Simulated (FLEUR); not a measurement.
## TiSe2: 5 runs along one coordinate

System: TiSe2 (P-3m1, 3 atoms in the cell).
Method: Kohn-Sham DFT of a periodic cell, BH, all-electron, no spin polarisation (FLEUR MaX-R8.1 (later development tree)).

The 5 runs differ only in the geometry, by an even scaling of the cell at fixed fractional positions. The structure derives from an entry of the Crystallography Open Database.

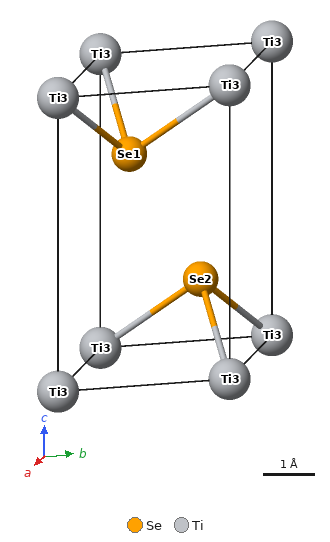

Figure 1. The structure of run 3 (ball-and-stick view of the cell of the calculation, seen slightly off an axis; atoms are numbered from 1 in the order of the input).

**Input of run 3**
```
<?xml version="1.0" encoding="UTF-8" standalone="no"?>
<fleurInput fleurInputVersion="0.39">
   <comment>
      TiSe2                                                                                               
   </comment>
   <calculationSetup>
      <cutoffs Kmax="3.96" Gmax="12.3" GmaxXC="12.3" numbands="0"/>
      <scfLoop itmax="60" minDistance="0.00001" maxIterBroyd="15" imix="Anderson" alpha="0.05" precondParam="0.0" spinf="2.0" sdNocoIR="T"/>
      <coreElectrons ctail="T" frcor="F" kcrel="0" coretail_lmax="0"/>
      <xcFunctional name="bh" relativisticCorrections="F"/>
      <magnetism jspins="1"/>
      <soc l_soc="F" theta="0.0" phi="0.0" spav="F"/>
      <expertModes spex="0" secvar="F"/>
      <geometryOptimization l_f="F" forcealpha="1.0" forcemix="BFGS" epsdisp="0.00001" epsforce="0.00001"/>
      <ldaU l_linMix="F" mixParam="0.05" spinf="1.0"/>
   </calculationSetup>
   <cell>
      <bzIntegration valenceElectrons="44.0" mode="hist" fermiSmearingEnergy="0.00183747">
         <kPointListSelection listName="default-1"/>
         <!-- k-points included here -->
         <xi:include xmlns:xi="http://www.w3.org/2001/XInclude" href="kpts.xml"> </xi:include>
      </bzIntegration>
      <!-- symmetry operations included here -->
      <xi:include xmlns:xi="http://www.w3.org/2001/XInclude" href="sym.xml"> </xi:include>
      <bulkLattice scale="1.0000000000">
         <bravaisMatrix>
            <row-1>    6.6820715765855994     0.0000000000000000     0.0000000000000000</row-1>
            <row-2>   -3.3410357882927997     5.7868437352635045     0.0000000000000000</row-2>
            <row-3>    0.0000000000000000     0.0000000000000000    11.3459156520983981</row-3>
         </bravaisMatrix>
      </bulkLattice>
   </cell>
   <atomSpecies>
      <species name="Selenium (Se)" element="Se" atomicNumber="34">
         <mtSphere radius="2.17" gridPoints="737" logIncrement="0.017"/>
         <atomicCutoffs lmax="9" lnonsphr="7"/>
         <electronConfig flipSpins="F">
            <coreConfig>(1s1/2) (2s1/2) (2p1/2) (2p3/2) (3s1/2) (3p1/2) (3p3/2)</coreConfig>
            <valenceConfig>(3d3/2) (3d5/2) (4s1/2) (4p1/2) (4p3/2)</valenceConfig>
            <stateOccupation state="(4p1/2)" spinUp="0.666667" spinDown="0.666667"/>
            <stateOccupation state="(4p3/2)" spinUp="1.333333" spinDown="1.333333"/>
         </electronConfig>
         <energyParameters s="4" p="4" d="4" f="4"/>
         <lo type="SCLO" l="2" n="3" eDeriv="0"/>
         <lo type="SCLO" l="0" n="4" eDeriv="2"/>
         <lo type="SCLO" l="1" n="4" eDeriv="2"/>
         <lo type="SCLO" l="3" n="4" eDeriv="2"/>
      </species>
      <species name="Titanium (Ti)" element="Ti" atomicNumber="22">
         <mtSphere radius="2.17" gridPoints="737" logIncrement="0.016"/>
         <atomicCutoffs lmax="9" lnonsphr="7"/>
         <electronConfig flipSpins="F">
            <coreConfig>(1s1/2) (2s1/2) (2p1/2) (2p3/2)</coreConfig>
            <valenceConfig>(3s1/2) (3p1/2) (3p3/2) (4s1/2) (3d3/2) (3d5/2)</valenceConfig>
            <stateOccupation state="(3d3/2)" spinUp="0.400000" spinDown="0.400000"/>
            <stateOccupation state="(3d5/2)" spinUp="0.600000" spinDown="0.600000"/>
         </electronConfig>
         <energyParameters s="4" p="4" d="3" f="4"/>
         <lo type="SCLO" l="0" n="3" eDeriv="0"/>
         <lo type="SCLO" l="1" n="3" eDeriv="0"/>
         <lo type="SCLO" l="1" n="3" eDeriv="1"/>
         <lo type="SCLO" l="2" n="3" eDeriv="2"/>
         <lo type="SCLO" l="3" n="4" eDeriv="2"/>
      </species>
   </atomSpecies>
   <atomGroups>
      <atomGroup species="Selenium (Se)">
         <relPos label="                   1">-1.000/3.000 1.000/3.000 -.2552000000</relPos>
         <relPos label="                   2">1.000/3.000 -1.000/3.000 .2552000000</relPos>
         <force calculate="T" relaxXYZ="TTT"/>
      </atomGroup>
      <atomGroup species="Titanium (Ti)">
         <relPos label="                   3">.0000000000 .0000000000 .0000000000</relPos>
         <force calculate="T" relaxXYZ="TTT"/>
      </atomGroup>
   </atomGroups>
   <output dos="F" band="F" slice="F">
      <checks vchk="F" cdinf="F"/>
      <bandDOS minEnergy="-.5*Htr" maxEnergy="0.5*Htr" sigma="0.015" storeEVData="T"/>
      <vacuumDOS vacdos="F" integ="F" star="F" nstars="0" locx1="0.0" locy1="0.0" locx2="0.0" locy2="0.0" nstm="0" tworkf="0.0"/>
      <unfoldingBand unfoldBand="F" supercellX="1" supercellY="1" supercellZ="1"/>
      <plotting iplot="0" polar="F">
         <plot TwoD="T" vec1="  1.0  0.0  0.0" vec2="  0.0  1.0  0.0" vec3="  0.0  0.0  1.0" zero="  0.0  0.0  0.0" file="plot"/>
      </plotting>
      <chargeDensitySlicing numkpt="0" minEigenval="0.0" maxEigenval="0.0" nnne="0" pallst="F"/>
      <specialOutput eonly="F"/>
      <moessbauerParams electricFieldGradient="T" isomerShift="T" coreHyperfine="T" valenceHyperfine="T"/>
      <magneticCircularDichroism mcd="F" energyLo="-10.0" energyUp="0.0"/>
   </output>
  <!-- We include the file relax.xml here to enable relaxations (see documentation) -->
  <xi:include xmlns:xi="http://www.w3.org/2001/XInclude" href="relax.xml"> <xi:fallback/> </xi:include>
</fleurInput>
```

Command:
```bash
inpgen -f crystal.txt -profile fastHighL; fleur_MPI
```

Run 2 has the same physical settings and fractional positions; its lattice vectors (Å) are:
```
   3.488210    0.000000    0.000000
  -1.744105    3.020879    0.000000
   0.000000    0.000000    5.922855
```

**Results, with one run withheld**

| run | volume per atom (Å³) | free energy per atom, from the lowest run given (meV) |
| --- | --- | --- |
| 1 | 20.371 | 0.00 |
| 2 | 20.804 | ? |
| 3 | 21.671 | 23.70 |
| 4 | 22.538 | 60.28 |
| 5 | 22.971 | 83.68 |

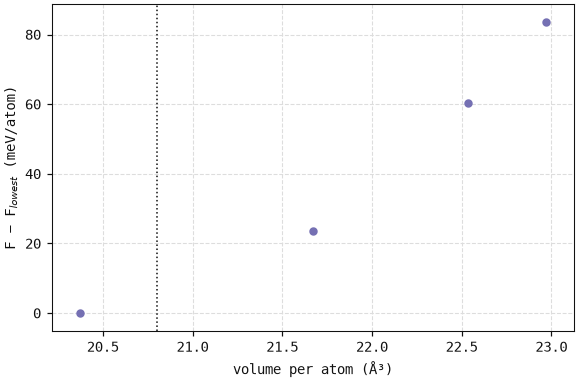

Figure 2. Free energy per atom of the runs given; the dotted line marks run 2.

What should run 2 give?

A quadratic polynomial in V^(−2/3) (the Birch–Murnaghan form), fitted to the 4 runs given, misses them by at most 0.04 meV per atom. With x = V^(−2/3) − 0.12795 Å⁻², it reads F = 30.016 − 9570.7 x + 7.6254e+05 x² (meV per atom). At run 2 it gives 3.11 meV per atom, and the run itself gives 2.98. The fit has no minimum inside this range.

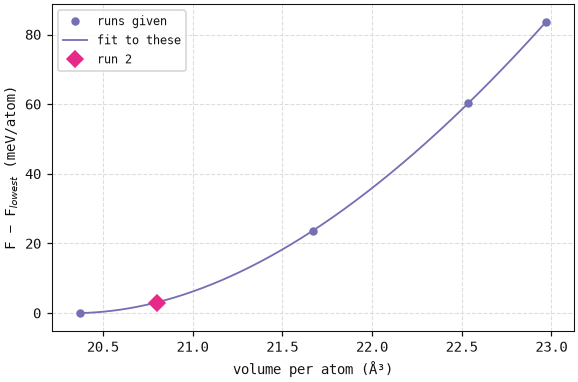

Figure 3. The fit and the withheld run.

**Output (run 2)**
```
Welcome to FLEUR        (www.flapw.de)
      MaX-Release 8.1          (www.max-centre.eu)

 ========== k-point set info ==========
 Selected k-point list: default-1
 k-point list type: mesh
 9 x 9 x 5
 Number of k points: 50

 ------------Calculation Setup---------------------------
 Number of MPI-tasks      :            1
 Number of PE/node        :            1
 Number of OMP-threads    :            1
 Most efficient MPI parallelization for:
           1           2           5          10          25          50
 Additional eigenvalue parallelization possible
 Number of basis functions:          555
 Approximate size of matrices (H+S) per k-point:         0.005 GB
 --------------------------------------------------------

 Iteration:     1   Distance:       7.56950727 me/bohr^3

 Iteration:     2   Distance:       6.94909734 me/bohr^3

 Iteration:     3   Distance:       3.04780475 me/bohr^3

 Iteration:     4   Distance:       2.61543690 me/bohr^3

 Iteration:     5   Distance:       1.01009910 me/bohr^3

 Iteration:     6   Distance:       0.43754503 me/bohr^3

 Iteration:     7   Distance:       0.12189175 me/bohr^3

 Iteration:     8   Distance:       0.09062963 me/bohr^3

 Iteration:     9   Distance:       0.02102611 me/bohr^3

 Iteration:    10   Distance:       0.02035015 me/bohr^3

 Iteration:    11   Distance:       0.00167808 me/bohr^3

 Iteration:    12   Distance:       0.00074293 me/bohr^3

 Iteration:    13   Distance:       0.00039319 me/bohr^3

 Iteration:    14   Distance:       0.00002950 me/bohr^3

 Iteration:    15   Distance:       0.00007848 me/bohr^3

 Iteration:    16   Distance:       0.00005193 me/bohr^3

 Iteration:    17   Distance:       0.00002442 me/bohr^3

 Iteration:    18   Distance:       0.00000678 me/bohr^3

 ********************************************************************
 Run finished successfully
 Stop message:
   all done
 ********************************************************************
```

Run times: 5 timed runs behind this (BH equation of state; inputs of 3 atoms) took 79 s to 1.7 min of wall time each (median 91 s), on one thread of Arm Neoverse V1. The hosts were shared with other jobs.
